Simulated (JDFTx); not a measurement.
## Geometry relaxation, with input and output: Ti (part 1 of 2)

System: Ti (2 atoms in the cell).
Method: Kohn-Sham DFT of a periodic cell, revPBE, SG15-PBE-1.2, no spin polarisation (JDFTx 1.7.0 (patched build)).

The structure derives from an entry of the Crystallography Open Database.

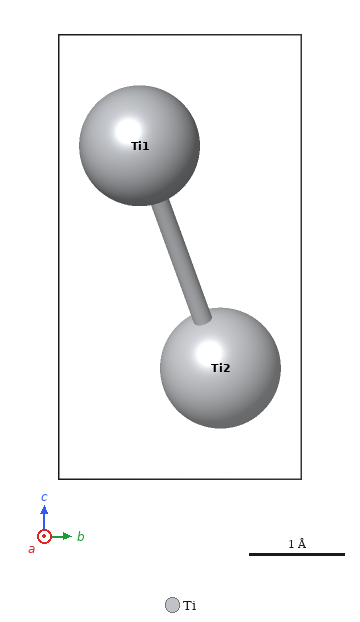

*The structure as given in the input (ball-and-stick view of the cell of the calculation, along the a axis; atoms are numbered from 1 in the order of the input). An atom can appear more than once, as a periodic image.*

Near neighbours in the periodic cell (some may lie outside the picture): Ti has 12 Ti at 2.89 to 2.95 Å.

**Key numbers**

```csv
quantity,value
outcome,converged
space group (tolerance 0.01 Å),P6₃/mmc (194)
electrons treated,24
free energy,−3140.8352 eV
Fermi energy,13.335 eV
gap on the k-point mesh,none (metallic)
pressure,0.01 GPa
final volume,35.30 Å³
largest force (length of the vector) at the end,under 0.001 eV/Å
final cell,"a = 2.968 Å, b = 2.968 Å, c = 4.626 Å, α = 90.00°, β = 90.00°, γ = 120.00°"
hardware,"1 thread of Intel Xeon (Sapphire Rapids), 32 GiB of memory available, shared host"
```

**Notes**

Settings chosen away from the usual ones: functional set to revPBE. The settings depart from the standard set-up of this series, which can bear on the numbers. Points of doubt noted for this run: coarse mesh.

**The input**
```
lattice \
    5.5746920676    -2.7873460338     0.0000000000 \
    0.0000000000     4.8278249489     0.0000000000 \
    0.0000000000     0.0000000000     8.8439182632
coords-type Cartesian
ion Ti     2.7873460341     1.6092749828     6.6329386974 1
ion Ti    -0.0000000003     3.2185499661     2.2109795658 1

ion-species pseudo/Ti.upf
elec-cutoff 40 320
elec-ex-corr gga-x-pbe-r gga-c-pbe
kpoint-folding 3 3 2
elec-smearing Fermi 0.0018374661
elec-n-bands 18
electronic-SCF nIterations 100 energyDiffThreshold 1e-09
electronic-minimize nIterations 30 energyDiffThreshold 1e-7
forces-output-coords Cartesian
lattice-minimize nIterations 40 energyDiffThreshold 1e-6

dump-name run.$VAR
dump End Ecomponents EigStats BandEigs Kpoints Forces Stress
```

Launched with:
```bash
jdftx -c 1 -i Ti.in -o Ti.out
```

**Log**
```
*************** JDFTx 1.7.0 (patched build) ***************

Input parsed successfully to the following command list (including defaults):
[... the input with its defaults ...]

---------- Setting up symmetries ----------

Found 24 point-group symmetries of the bravais lattice
Found 24 space-group symmetries with basis
Applied RMS atom displacement 3.43188e-10 bohrs to make symmetries exact.

---------- Initializing the Grid ----------
R =
[      5.57469     -2.78735            0  ]
[            0      4.82782            0  ]
[            0            0      8.84392  ]
unit cell volume = 238.022
G =
[    1.12709   0.650726         -0  ]
[          0    1.30145          0  ]
[          0         -0   0.710453  ]
Minimum fftbox size, Smin = [  48  48  72  ]
Chosen fftbox size, S = [  48  48  72  ]

---------- Initializing tighter grid for wavefunction operations ----------
R =
[      5.57469     -2.78735            0  ]
[            0      4.82782            0  ]
[            0            0      8.84392  ]
unit cell volume = 238.022
G =
[    1.12709   0.650726         -0  ]
[          0    1.30145          0  ]
[          0         -0   0.710453  ]
Minimum fftbox size, Smin = [  32  32  52  ]
Chosen fftbox size, S = [  32  32  54  ]

---------- Exchange Correlation functional ----------
Initialized LibXC exchange functional 'Revised PBE from Zhang & Yang'
Initialized LibXC correlation functional 'Perdew, Burke & Ernzerhof'

---------- Setting up pseudopotentials ----------
Width of ionic core gaussian charges (only for fluid interactions / plotting) set to 0

Reading pseudopotential file 'pseudo/Ti.upf':
  'Ti' pseudopotential, 'PBE' functional
  Generated using ONCVPSP code by D. R. Hamann
  12 valence electrons, 0 orbitals, 6 projectors, 602 radial grid points, with lMax = 2
  Core radius for overlap checks: 2.07 bohrs.

Initialized 1 species with 2 total atoms.

Folded 1 k-points by 3x3x2 to 18 k-points.

---------- Setting up k-points, bands, fillings ----------
Reduced to 6 k-points under symmetry.
Computing the number of bands and number of electrons
Calculating initial fillings.
nElectrons:  24.000000   nBands: 18   nStates: 6

----- Setting up reduced wavefunction bases (one per k-point) -----
average nbasis = 2878.500 , ideal nbasis = 2876.081

---------- Setting up ewald sum ----------
Optimum gaussian width for ewald sums = 2.202643 bohr.
Real space sum over 1521 unit cells with max indices [  6  6  4  ]
Reciprocal space sum over 2057 terms with max indices [  5  5  8  ]

---------- Allocating electronic variables ----------
Initializing wave functions:  (No orbitals for LCAO)  bandwidth-limited random numbers

--------- Lattice Minimization ---------

Setting the auxilliary hamiltonian equal to the subspace hamiltonian.

-------- Electronic minimization -----------
Will mix electronic density at each iteration.
	FillingsUpdate:  mu: +1.114605164  nElectrons: 24.000000
	FillingsUpdate:  mu: -0.551564186  nElectrons: 24.000000
SCF: Cycle:  0   F: -110.115350783725290   dF: -3.519e+01   |Residual|: 3.699e+00   |deigs|: 2.160e+00
	FillingsUpdate:  mu: -0.415722810  nElectrons: 24.000000
SCF: Cycle:  1   F: -109.418623481320893   dF: +6.967e-01   |Residual|: 3.067e+00   |deigs|: 5.899e-01
	FillingsUpdate:  mu: +0.880342298  nElectrons: 24.000000
SCF: Cycle:  2   F: -107.406950392423354   dF: +2.012e+00   |Residual|: 3.428e+00   |deigs|: 1.868e+00
	FillingsUpdate:  mu: +0.536147670  nElectrons: 24.000000
SCF: Cycle:  3   F: -114.797910442945692   dF: -7.391e+00   |Residual|: 7.212e-01   |deigs|: 6.637e-01
	FillingsUpdate:  mu: +0.500545976  nElectrons: 24.000000
SCF: Cycle:  4   F: -115.316821277437967   dF: -5.189e-01   |Residual|: 3.029e-01   |deigs|: 1.036e-01
	FillingsUpdate:  mu: +0.496117160  nElectrons: 24.000000
SCF: Cycle:  5   F: -115.389875845933787   dF: -7.305e-02   |Residual|: 2.371e-01   |deigs|: 1.230e-02
	FillingsUpdate:  mu: +0.536370223  nElectrons: 24.000000
SCF: Cycle:  6   F: -115.189516175991230   dF: +2.004e-01   |Residual|: 5.074e-01   |deigs|: 1.112e-01
	FillingsUpdate:  mu: +0.505594152  nElectrons: 24.000000
SCF: Cycle:  7   F: -115.390147151658454   dF: -2.006e-01   |Residual|: 1.462e-01   |deigs|: 1.022e-01
	FillingsUpdate:  mu: +0.490635183  nElectrons: 24.000000
SCF: Cycle:  8   F: -115.420173924576673   dF: -3.003e-02   |Residual|: 3.549e-02   |deigs|: 2.934e-02
	FillingsUpdate:  mu: +0.481528427  nElectrons: 24.000000
SCF: Cycle:  9   F: -115.420794902063875   dF: -6.210e-04   |Residual|: 5.173e-02   |deigs|: 1.603e-02
	FillingsUpdate:  mu: +0.483598565  nElectrons: 24.000000
SCF: Cycle: 10   F: -115.421497636805782   dF: -7.027e-04   |Residual|: 4.090e-02   |deigs|: 4.346e-03
	FillingsUpdate:  mu: +0.486920202  nElectrons: 24.000000
SCF: Cycle: 11   F: -115.422856596470908   dF: -1.359e-03   |Residual|: 1.893e-02   |deigs|: 6.324e-03
	FillingsUpdate:  mu: +0.488952030  nElectrons: 24.000000
SCF: Cycle: 12   F: -115.423290763205074   dF: -4.342e-04   |Residual|: 5.458e-03   |deigs|: 3.905e-03
	FillingsUpdate:  mu: +0.489417164  nElectrons: 24.000000
SCF: Cycle: 13   F: -115.423348986360892   dF: -5.822e-05   |Residual|: 2.008e-03   |deigs|: 1.501e-03
	FillingsUpdate:  mu: +0.489703363  nElectrons: 24.000000
SCF: Cycle: 14   F: -115.423365507305761   dF: -1.652e-05   |Residual|: 1.184e-03   |deigs|: 9.699e-04
	FillingsUpdate:  mu: +0.489501576  nElectrons: 24.000000
SCF: Cycle: 15   F: -115.423376121550646   dF: -1.061e-05   |Residual|: 2.498e-04   |deigs|: 9.160e-04
	FillingsUpdate:  mu: +0.489507361  nElectrons: 24.000000
SCF: Cycle: 16   F: -115.423384968638885   dF: -8.847e-06   |Residual|: 2.099e-04   |deigs|: 1.159e-03
	FillingsUpdate:  mu: +0.489517492  nElectrons: 24.000000
SCF: Cycle: 17   F: -115.423390916874084   dF: -5.948e-06   |Residual|: 3.348e-04   |deigs|: 1.680e-03
	FillingsUpdate:  mu: +0.489501248  nElectrons: 24.000000
SCF: Cycle: 18   F: -115.423394112483152   dF: -3.196e-06   |Residual|: 4.175e-04   |deigs|: 2.303e-03
	FillingsUpdate:  mu: +0.489509235  nElectrons: 24.000000
SCF: Cycle: 19   F: -115.423396157169506   dF: -2.045e-06   |Residual|: 5.228e-04   |deigs|: 1.533e-03
	FillingsUpdate:  mu: +0.489502366  nElectrons: 24.000000
SCF: Cycle: 20   F: -115.423397617100434   dF: -1.460e-06   |Residual|: 5.270e-04   |deigs|: 5.657e-04
	FillingsUpdate:  mu: +0.489562525  nElectrons: 24.000000
SCF: Cycle: 21   F: -115.423398474072954   dF: -8.570e-07   |Residual|: 7.275e-04   |deigs|: 2.454e-04
	FillingsUpdate:  mu: +0.489504153  nElectrons: 24.000000
SCF: Cycle: 22   F: -115.423399122133162   dF: -6.481e-07   |Residual|: 3.738e-04   |deigs|: 1.935e-04
	FillingsUpdate:  mu: +0.489529326  nElectrons: 24.000000
SCF: Cycle: 23   F: -115.423399549966916   dF: -4.278e-07   |Residual|: 2.480e-04   |deigs|: 8.092e-05
	FillingsUpdate:  mu: +0.489532958  nElectrons: 24.000000
SCF: Cycle: 24   F: -115.423399915338436   dF: -3.654e-07   |Residual|: 1.242e-04   |deigs|: 4.131e-05
	FillingsUpdate:  mu: +0.489530236  nElectrons: 24.000000
SCF: Cycle: 25   F: -115.423400156183888   dF: -2.408e-07   |Residual|: 1.400e-04   |deigs|: 3.506e-05
	FillingsUpdate:  mu: +0.489537013  nElectrons: 24.000000
SCF: Cycle: 26   F: -115.423400345238079   dF: -1.891e-07   |Residual|: 4.272e-05   |deigs|: 3.806e-05
	FillingsUpdate:  mu: +0.489534351  nElectrons: 24.000000
SCF: Cycle: 27   F: -115.423400458276646   dF: -1.130e-07   |Residual|: 4.235e-05   |deigs|: 3.097e-05
	FillingsUpdate:  mu: +0.489535247  nElectrons: 24.000000
SCF: Cycle: 28   F: -115.423400536738328   dF: -7.846e-08   |Residual|: 1.016e-05   |deigs|: 2.980e-05
	FillingsUpdate:  mu: +0.489536803  nElectrons: 24.000000
SCF: Cycle: 29   F: -115.423400584724249   dF: -4.799e-08   |Residual|: 1.778e-05   |deigs|: 2.654e-05
	FillingsUpdate:  mu: +0.489537296  nElectrons: 24.000000
SCF: Cycle: 30   F: -115.423400618341674   dF: -3.362e-08   |Residual|: 1.116e-05   |deigs|: 3.126e-05
	FillingsUpdate:  mu: +0.489537801  nElectrons: 24.000000
SCF: Cycle: 31   F: -115.423400641109154   dF: -2.277e-08   |Residual|: 1.441e-05   |deigs|: 3.291e-05
	FillingsUpdate:  mu: +0.489538076  nElectrons: 24.000000
SCF: Cycle: 32   F: -115.423400655263777   dF: -1.415e-08   |Residual|: 1.837e-05   |deigs|: 2.714e-05
	FillingsUpdate:  mu: +0.489537664  nElectrons: 24.000000
SCF: Cycle: 33   F: -115.423400665010064   dF: -9.746e-09   |Residual|: 1.451e-05   |deigs|: 2.725e-05
	FillingsUpdate:  mu: +0.489537889  nElectrons: 24.000000
SCF: Cycle: 34   F: -115.423400671241680   dF: -6.232e-09   |Residual|: 1.136e-05   |deigs|: 2.849e-05
	FillingsUpdate:  mu: +0.489537229  nElectrons: 24.000000
SCF: Cycle: 35   F: -115.423400675197712   dF: -3.956e-09   |Residual|: 5.636e-06   |deigs|: 2.421e-05
	FillingsUpdate:  mu: +0.489536988  nElectrons: 24.000000
SCF: Cycle: 36   F: -115.423400677851319   dF: -2.654e-09   |Residual|: 4.745e-06   |deigs|: 2.695e-05
	FillingsUpdate:  mu: +0.489536664  nElectrons: 24.000000
SCF: Cycle: 37   F: -115.423400679584788   dF: -1.733e-09   |Residual|: 3.640e-06   |deigs|: 2.555e-05
	FillingsUpdate:  mu: +0.489536549  nElectrons: 24.000000
SCF: Cycle: 38   F: -115.423400680696531   dF: -1.112e-09   |Residual|: 2.358e-06   |deigs|: 2.448e-05
	FillingsUpdate:  mu: +0.489536211  nElectrons: 24.000000
SCF: Cycle: 39   F: -115.423400681436974   dF: -7.404e-10   |Residual|: 5.706e-06   |deigs|: 2.347e-05
	FillingsUpdate:  mu: +0.489536238  nElectrons: 24.000000
SCF: Cycle: 40   F: -115.423400681967152   dF: -5.302e-10   |Residual|: 3.197e-06   |deigs|: 2.147e-05
SCF: Converged (|Delta E|<1.000000e-09 for 2 iters).

Setting wave functions to eigenvectors of Hamiltonian
# Lattice vectors:
R =
[      5.57469     -2.78735            0  ]
[            0      4.82782            0  ]
[            0            0      8.84392  ]
unit cell volume = 238.022

# Strain tensor in Cartesian coordinates:
[            0            0            0  ]
[            0            0            0  ]
[            0            0            0  ]

# Stress tensor in Cartesian coordinates [Eh/a0^3]:
[  -3.4709e-05            0            0  ]
[            0  -3.4709e-05            0  ]
[            0            0   8.1314e-05  ]

# Ionic positions in cartesian coordinates:
ion Ti   2.787346033800000   1.609274982966666   6.632938697400000 1
ion Ti   0.000000000000000   3.218549965933333   2.210979565800000 1

# Forces in Cartesian coordinates:
force Ti   0.000000000000000  -0.000000000000000   0.000000000000000 1
force Ti  -0.000000000000000   0.000000000000000   0.000000000000000 1

# Energy components:
   Eewald =      -84.5410389958572495
       EH =       23.5444471888713593
     Eloc =      -72.8150819722885245
      Enl =      -11.0831940259827295
      Exc =      -14.3444730041101476
       KE =       43.8161876839925668
-------------------------------------
     Etot =     -115.4231531253747249
       TS =        0.0002475565924257
-------------------------------------
        F =     -115.4234006819671521

LatticeMinimize: Iter:   0  F: -115.423400681967152  |grad|_K:  3.648e-03

-------- Electronic minimization -----------
Will mix electronic density at each iteration.
	FillingsUpdate:  mu: +0.489536238  nElectrons: 24.000000
	FillingsUpdate:  mu: +0.489627398  nElectrons: 24.000000
SCF: Cycle:  0   F: -115.423412007558355   dF: -1.728e-05   |Residual|: 2.489e-03   |deigs|: 2.710e-05
	FillingsUpdate:  mu: +0.489626347  nElectrons: 24.000000
SCF: Cycle:  1   F: -115.423413413645690   dF: -1.406e-06   |Residual|: 8.895e-04   |deigs|: 8.592e-05
	FillingsUpdate:  mu: +0.489617770  nElectrons: 24.000000
SCF: Cycle:  2   F: -115.423413685792653   dF: -2.721e-07   |Residual|: 2.141e-04   |deigs|: 5.547e-05
	FillingsUpdate:  mu: +0.489613545  nElectrons: 24.000000
SCF: Cycle:  3   F: -115.423413703715724   dF: -1.792e-08   |Residual|: 6.739e-05   |deigs|: 1.268e-05
	FillingsUpdate:  mu: +0.489615579  nElectrons: 24.000000
SCF: Cycle:  4   F: -115.423413712142448   dF: -8.427e-09   |Residual|: 3.097e-05   |deigs|: 1.426e-05
	FillingsUpdate:  mu: +0.489618197  nElectrons: 24.000000
SCF: Cycle:  5   F: -115.423413715308570   dF: -3.166e-09   |Residual|: 1.452e-05   |deigs|: 1.373e-05
	FillingsUpdate:  mu: +0.489618620  nElectrons: 24.000000
SCF: Cycle:  6   F: -115.423413716764358   dF: -1.456e-09   |Residual|: 8.277e-06   |deigs|: 1.395e-05
	FillingsUpdate:  mu: +0.489618616  nElectrons: 24.000000
SCF: Cycle:  7   F: -115.423413717612362   dF: -8.480e-10   |Residual|: 1.324e-05   |deigs|: 1.485e-05
	FillingsUpdate:  mu: +0.489618029  nElectrons: 24.000000
SCF: Cycle:  8   F: -115.423413717794617   dF: -1.823e-10   |Residual|: 1.818e-05   |deigs|: 1.557e-05
SCF: Converged (|Delta E|<1.000000e-09 for 2 iters).

Setting wave functions to eigenvectors of Hamiltonian
LatticeMinimize: 	Wolfe criterion not satisfied: alpha: 1  (E-E0)/|gdotd0|: -0.979584  gdotd/gdotd0: 0.957108 (taking cubic step)

-------- Electronic minimization -----------
Will mix electronic density at each iteration.
	FillingsUpdate:  mu: +0.489618029  nElectrons: 24.000000
	FillingsUpdate:  mu: +0.489800887  nElectrons: 24.000000
SCF: Cycle:  0   F: -115.423431442558694   dF: -6.932e-05   |Residual|: 4.990e-03   |deigs|: 2.326e-05
	FillingsUpdate:  mu: +0.489799750  nElectrons: 24.000000
SCF: Cycle:  1   F: -115.423436967024287   dF: -5.524e-06   |Residual|: 1.780e-03   |deigs|: 1.675e-04
	FillingsUpdate:  mu: +0.489781677  nElectrons: 24.000000
SCF: Cycle:  2   F: -115.423438048797379   dF: -1.082e-06   |Residual|: 4.243e-04   |deigs|: 1.098e-04
	FillingsUpdate:  mu: +0.489773655  nElectrons: 24.000000
SCF: Cycle:  3   F: -115.423438120165258   dF: -7.137e-08   |Residual|: 1.209e-04   |deigs|: 2.000e-05
	FillingsUpdate:  mu: +0.489777513  nElectrons: 24.000000
SCF: Cycle:  4   F: -115.423438150828730   dF: -3.066e-08   |Residual|: 5.384e-05   |deigs|: 9.389e-06
	FillingsUpdate:  mu: +0.489781901  nElectrons: 24.000000
SCF: Cycle:  5   F: -115.423438163959432   dF: -1.313e-08   |Residual|: 2.510e-05   |deigs|: 9.819e-06
	FillingsUpdate:  mu: +0.489783501  nElectrons: 24.000000
SCF: Cycle:  6   F: -115.423438169551559   dF: -5.592e-09   |Residual|: 2.049e-05   |deigs|: 1.448e-05
	FillingsUpdate:  mu: +0.489783513  nElectrons: 24.000000
SCF: Cycle:  7   F: -115.423438173060546   dF: -3.509e-09   |Residual|: 3.024e-05   |deigs|: 1.490e-05
	FillingsUpdate:  mu: +0.489782118  nElectrons: 24.000000
SCF: Cycle:  8   F: -115.423438173755827   dF: -6.953e-10   |Residual|: 4.515e-05   |deigs|: 1.535e-05
	FillingsUpdate:  mu: +0.489781921  nElectrons: 24.000000
SCF: Cycle:  9   F: -115.423438173941562   dF: -1.857e-10   |Residual|: 5.760e-05   |deigs|: 1.571e-05
SCF: Converged (|Delta E|<1.000000e-09 for 2 iters).

Setting wave functions to eigenvectors of Hamiltonian
# Lattice vectors:
R =
[      5.57829     -2.78914            0  ]
[            0      4.83094            0  ]
[            0            0      8.83055  ]
unit cell volume = 237.969

# Strain tensor in Cartesian coordinates:
[  0.000645404            0            0  ]
[            0  0.000645404            0  ]
[            0            0  -0.00151129  ]

# Stress tensor in Cartesian coordinates [Eh/a0^3]:
[ -3.05913e-05            0            0  ]
[            0 -3.05913e-05            0  ]
[            0            0  7.06683e-05  ]

# Ionic positions in cartesian coordinates:
ion Ti   2.789144997205117   1.610313614972926   6.622914431900156 1
ion Ti   0.000000000000000   3.220627229945853   2.207638143966719 1
```
